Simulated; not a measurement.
## Run report: AgBr, single-point calculation

AgBr (Fm-3m, 2 atoms in the cell), computed with DFT, PBEsol, all-electron LAPW, Dirac equation with spin-orbit coupling; levels at fixed fractional wave vectors of a strained or displaced cell.

The structure derives from an entry of the Crystallography Open Database. It belongs to a series of runs on one base structure; here: under 2 GPa. Figures and captions count atoms from 1; the log counts them from 0 in places.

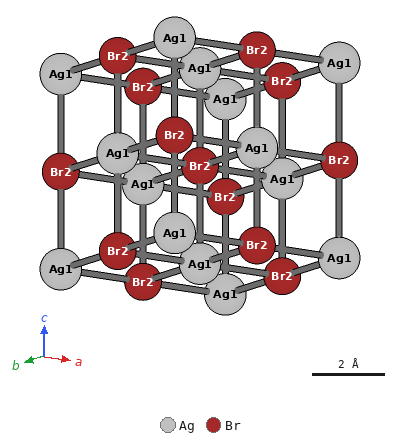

Figure 1. The input geometry (ball-and-stick view of the cell 4 times as large as that of the calculation, set on its symmetry axes, seen at an oblique angle; atoms are numbered from 1 in the order of the input). Near neighbours in the crystal (not all of them lie inside the picture): Ag has 6 Br at 2.80 Å; Br has 6 Ag at 2.80 Å.

Summary:

- outcome: converged
- space group (tolerance 0.01 Å): Fm-3m (225)
- electrons in bands: 44
- free energy: −215504.7697 eV
- Fermi energy: 11.596 eV
- gap on the k-point mesh: 0.42 eV
- net moment of the cell: 0.00 μB
- integrated absolute moment: 0.00 μB
- pressure: 1.99 GPa
- largest force (length of the vector): under 0.001 eV/Å
- hardware: 1 thread of Intel Xeon (Sapphire Rapids), 64 GiB of memory available, shared host
- wall time: 64 s
- peak memory: 0.53 GiB

Input:
```yaml
crystal:
  lattice:
    - [2.80436372351, 2.80436372351, 0.0]
    - [-2.80436372351, 2.80436372351, 0.0]
    - [0.0, 2.80436372351, 2.80436372351]
  atoms:
    - { symbol: Ag, position: [0.0, 0.0, 0.0] }
    - { symbol: Br, position: [0.5, 0.5, 0.0] }
kpoints:
  mp_grid: { grid: [8, 8, 8] }
scf:
  occupations: { method: fermi_dirac, width: 0.01 }
  convergence: { dr2_threshold: 1.0e-10 }
hamiltonian:
  xc: pbesol
  pseudopotentials: { kind: all_electron, lapw: { basis_error: 0.0005 } }
magnetization:
  noncollinear: true
  spin_orbit: true
output:
  forces: true
  stress: true
  eigenstates:
    kpoints:
      - [0.0, 0.0, 0.0]
      - [0.5, 0.0, 0.0]
      - [0.0, 0.5, 0.5]
      - [0.0, -0.5, 0.0]
      - [0.5, 0.0, 0.5]
      - [-0.5, -0.5, -0.5]
      - [-0.5, 0.5, 0.0]
      - [0.0, 0.0, -0.5]
  eigenvalues: true
```

Launched with:
```bash
dft run input.yaml --threads 1 --pin off --max-ram 3072MiB --backend cpu --events-out ev --progress --plain --runs-dir out
```

Output:
```
LAPW: plane waves up to 8.043 Å⁻¹, error target 5.0e-4 eV per atom; Dirac's equation on spinors; Br in spheres of 1.330 Å, 25 of its electrons in bands; Ag in spheres of 1.474 Å, 19 of its electrons in bands (how accurate: hamiltonian.pseudopotentials.lapw.basis_error, Limitations)
Engine: dft, x86_64-unknown-linux-gnu
Pseudopotentials: kind: all_electron
Pseudopotential: Ag, LAPW, valence charge 19, lapw/all_electron/dirac/gaussian/Ag, Dirac's equation, gaussian nucleus
Pseudopotential: Br, LAPW, valence charge 25, lapw/all_electron/dirac/gaussian/Br, Dirac's equation, gaussian nucleus
Functional definition: PBEsol
  exchange = pbesol_x
  correlation = pbesol_c
non-collinear run that drives no moment, with spin-orbit: no starting moment large enough to seed its density (crystal.atoms[].spin), no starting occupations that ask for one, no magnetisation constraint and no magnetic field, so the semilocal B_xc is pinned to zero
Crystal: 2 atoms, lattice volume = 44.110 Å³
Basis set: ecut = 246.4825865079538 eV, 387 PW (Γ), exchange–correlation at level 2
Bands: 54, of which v1, the nominal top of the filled ones, is band 44 counted from 1 (43 counted from 0)
Symmetry: 48 space group operations + 48 with time reversal
Magnetic group: BNS 225.117 (UNI 1619), of the structure as read, at distance tolerance 3.5e-5 Å
k-points: 29 of 512
Non-local potential: Ag, projectors of the file, none
Non-local potential: Br, projectors of the file, none
Initial density: superposition of atomic densities (chi_scale 0.1, normalization cell, long waves kept (reshape's long-wave potential 0.00 eV rms))
Initial wavefunctions: plane waves of lowest kinetic energy (no species holds an atomic orbital)
Functional: x = pbesol(κ = 0.804, μ = 0.12345679012345678), c = pbesol(β = 0.046)
iter 1 solved again at ethr=4.02e-4 eV; its pass at ethr=1.00e-1 eV (dr2=1.77e-1 eV) is discarded
SCF iter   1: F=—  HF=-215504.881794 eV  |F-HF|=—  |Δ(HF+E_count)|=         —  Δρ=1.44e-2  dr2=1.77e-1  dr2_m=0.00e0 (ungated)  ethr=4.02e-4  |M|=0.00e0 ∫|m|=0.00e0 μB  β_m=0.30  ⟨swp⟩=2.7  Hψ=10093  notcnv=0
preconditioner: auto → none  [insulator: Δε(μ)=0.285 eV  Ē_g=11.561 eV  σ=0.010 eV  W_gap=1.00  n_scr=14 (ndim 8)  ℏωp=23.7 eV  f_vac=0.070  D(μ)=0.00/eV (n_scr^D=0)  ε∞_Penn≈5.2]
SCF iter   2: F=—  HF=-215504.779281 eV  |F-HF|=—  |Δ(HF+E_count)|=   1.03e-1  Δρ=5.75e-3  dr2=2.35e-2  dr2_m=0.00e0 (ungated)  ethr=4.02e-4  |M|=0.00e0 ∫|m|=0.00e0 μB  β_m=0.34  ⟨swp⟩=2.0  Hψ=4785  notcnv=0
SCF iter   3: F=—  HF=-215504.771040 eV  |F-HF|=—  |Δ(HF+E_count)|=   8.24e-3  Δρ=2.93e-3  dr2=4.81e-3  dr2_m=0.00e0 (ungated)  ethr=5.34e-5  |M|=0.00e0 ∫|m|=0.00e0 μB  β_m=0.46  ⟨swp⟩=2.0  Hψ=4784  notcnv=0
iter 4 solved again at ethr=2.72e-7 eV; its pass at ethr=1.09e-5 eV (dr2=1.20e-4 eV) is discarded
SCF iter   4: F=—  HF=-215504.769690 eV  |F-HF|=—  |Δ(HF+E_count)|=   1.35e-3  Δρ=6.40e-4  dr2=1.20e-4  dr2_m=0.00e0 (ungated)  ethr=2.72e-7  |M|=0.00e0 ∫|m|=0.00e0 μB  β_m=0.55  ⟨swp⟩=2.0  Hψ=7945  notcnv=0
SCF iter   5: F=—  HF=-215504.769725 eV  |F-HF|=—  |Δ(HF+E_count)|=   3.52e-5  Δρ=1.10e-4  dr2=3.19e-6  dr2_m=0.00e0 (ungated)  ethr=2.72e-7  |M|=0.00e0 ∫|m|=0.00e0 μB  β_m=0.56  ⟨swp⟩=2.0  Hψ=4498  notcnv=0
SCF iter   6: F=—  HF=-215504.769726 eV  |F-HF|=—  |Δ(HF+E_count)|=   1.38e-6  Δρ=3.19e-5  dr2=3.91e-7  dr2_m=0.00e0 (ungated)  ethr=7.25e-9  |M|=0.00e0 ∫|m|=0.00e0 μB  β_m=0.65  ⟨swp⟩=2.2  Hψ=4515  notcnv=0
SCF iter   7: F=—  HF=-215504.769726 eV  |F-HF|=—  |Δ(HF+E_count)|=   2.47e-7  Δρ=2.63e-6  dr2=2.25e-9  dr2_m=0.00e0 (ungated)  ethr=8.89e-10  |M|=0.00e0 ∫|m|=0.00e0 μB  β_m=0.72  ⟨swp⟩=2.8  Hψ=4563  notcnv=0
SCF iter   8: F=-215504.769726 eV  HF=-215504.769726 eV  |F-HF|=2.04e-10  |Δ(HF+E_count)|=   2.91e-9  Δρ=4.74e-7  dr2=7.73e-11  dr2_m=0.00e0 (ungated)  ethr=8.18e-12 (applied; sched 5.12e-12)  |M|=0.00e0 ∫|m|=0.00e0 μB  ⟨swp⟩=3.0  Hψ=4679  notcnv=0
SCF 1 converged in 8 iterations: F = -215504.769726 eV  dr2 = 7.73e-11
```

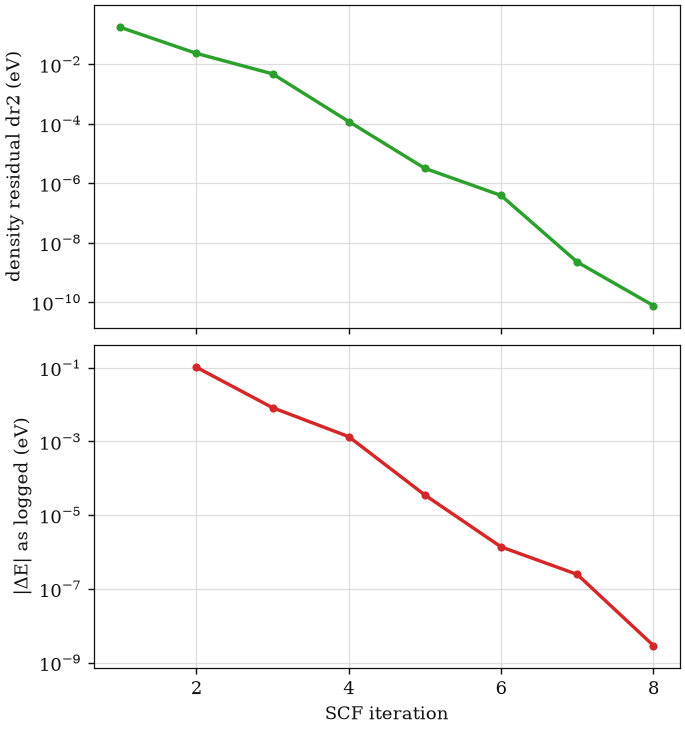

Figure 2. Convergence of the self-consistent field: density residual dr2 and size of the energy change against the SCF iteration. The residual falls at every step.

```
NSCF: frozen V_eff on 8 k-points
SCF converged after 8 iterations
Magnetization: |M| = 0.0000 μB,  M = (+0.0000, +0.0000, +0.0000) μB
Absolute magnetization: 0.0000 μB (∫|m|)
  site 0: m = (+0.0000, +0.0000, +0.0000) μB, |m| = 0.0000 μB  (R = 1.47 Å)
  site 1: m = (+0.0000, +0.0000, +0.0000) μB, |m| = 0.0000 μB  (R = 1.33 Å)
Free energy (F): -215504.769726 eV
Harris-Foulkes:  -215504.769726 eV  (|F-HF|=2.04e-10)
Internal energy: -215504.769726 eV  (E = F + TS)
E sigma→0 (E₀):  -215504.769726 eV
Fermi energy:    11.596252 eV
--- Per-component energies (eV) ---
  E_band       = -2165.694041
  E_kinetic    = 224009.790729
  E_xc         = -6464.069006
  E_electrostatic = -433050.491450  (all electrons and nuclei)
  E_smearing   = -0.000000  (= −TS)
  E_closure    = 0.000000  (closes the sum)
  E_atoms      = -215499.100759  (free atoms, spherical and without spin; not in F)
  Σ components = -215504.769726   (vs F -215504.769726, Δ=0.00e0)
  Basis errors (estimates in eV, not in F): energy 1.9e-4 per atom: plane waves 1.7e-4 (9.1e-5 summed), levels above the bands 0.0e0, relativity 4.8e-8, radial functions 1.8e-5, core shells 2.8e-7; eigenvalues (radial functions only) 2.3e-6; not estimated: angular momenta, meshes, grids; target (lapw.basis_error) 5.0e-4; muffin-tin radii Br 1.330 Å, Ag 1.474 Å
--- Forces (eV/Å), atoms counted from 1 ---
  atom   1  Ag     0.00000000     0.00000000     0.00000000
  atom   2  Br    -0.00000000     0.00000000    -0.00000000
  max |Σ_I F_I| component: 4.16e-25 eV/Å
--- Stress (GPa, compression-positive) ---
        1.987537      -0.000000       0.000000
       -0.000000       1.987537       0.000000
        0.000000       0.000000       1.987537
  P = ⅓ Tr σ = 1.9875 GPa (19.875 kbar)
--- Band table (eV; the first three rows and the last of 29) ---
  k-point 0: bands = ["-220.5331", "-220.5331", "-160.8161", "-160.8161", "-153.9826", "-153.9826", "-153.9826", "-153.9826", "-78.9868", "-78.9868", "-50.3409", "-50.3409", "-50.3409", "-50.3409", "-49.2563", "-49.2563", "-49.2563", "-49.2563", "-49.2556", "-49.2556", "-46.0883", "-46.0883", "-40.9803", "-40.9803", "-40.9803", "-40.9803", "-4.2944", "-4.2944", "7.8313", "7.8313", "7.8313", "7.8313", "8.3566", "8.3566", "8.3583", "8.3583", "8.3583", "8.3583", "8.7040", "8.7040", "9.2722", "9.2722", "9.2722", "9.2722", "11.7983", "11.7983", "21.0720", "21.0720", "21.0720", "21.0720", "21.1677", "21.1677", "22.0092", "22.0092"]
  k-point 1: bands = ["-220.5331", "-220.5331", "-160.8161", "-160.8161", "-153.9826", "-153.9826", "-153.9826", "-153.9826", "-78.9868", "-78.9868", "-50.3409", "-50.3409", "-50.3409", "-50.3409", "-49.2563", "-49.2563", "-49.2562", "-49.2562", "-49.2556", "-49.2556", "-46.0884", "-46.0884", "-40.9806", "-40.9806", "-40.9805", "-40.9805", "-4.1972", "-4.1972", "7.1447", "7.1447", "7.8038", "7.8038", "7.8520", "7.8520", "8.2237", "8.2237", "8.3514", "8.3514", "9.0417", "9.0417", "9.3815", "9.3815", "9.3838", "9.3838", "13.1127", "13.1127", "19.8769", "19.8769", "19.9769", "19.9769", "20.6188", "20.6188", "20.7448", "20.7448"]
  k-point 2: bands = ["-220.5331", "-220.5331", "-160.8161", "-160.8161", "-153.9826", "-153.9826", "-153.9826", "-153.9826", "-78.9867", "-78.9867", "-50.3409", "-50.3409", "-50.3409", "-50.3409", "-49.2563", "-49.2563", "-49.2562", "-49.2562", "-49.2555", "-49.2555", "-46.0888", "-46.0888", "-40.9814", "-40.9814", "-40.9809", "-40.9809", "-3.9750", "-3.9750", "6.2541", "6.2541", "7.6848", "7.6848", "7.7491", "7.7491", "8.0697", "8.0697", "8.3603", "8.3603", "9.0290", "9.0290", "9.3727", "9.3727", "9.4894", "9.4894", "14.6081", "14.6081", "17.8324", "17.8324", "18.8424", "18.8424", "20.5909", "20.5909", "20.8215", "20.8215"]
  k-point 28: bands = ["-220.5331", "-220.5331", "-160.8161", "-160.8161", "-153.9826", "-153.9826", "-153.9826", "-153.9826", "-78.9867", "-78.9867", "-50.3409", "-50.3409", "-50.3409", "-50.3409", "-49.2562", "-49.2562", "-49.2562", "-49.2562", "-49.2555", "-49.2555", "-46.0893", "-46.0893", "-40.9823", "-40.9823", "-40.9818", "-40.9818", "-3.6624", "-3.6624", "6.5195", "6.5195", "6.7028", "6.7028", "6.8681", "6.8681", "8.3566", "8.3566", "8.6079", "8.6079", "8.8943", "8.8943", "8.9330", "8.9330", "9.5451", "9.5451", "15.0991", "15.0991", "18.2914", "18.2914", "18.7792", "18.7792", "18.8843", "18.8843", "24.2713", "24.2713"]
```
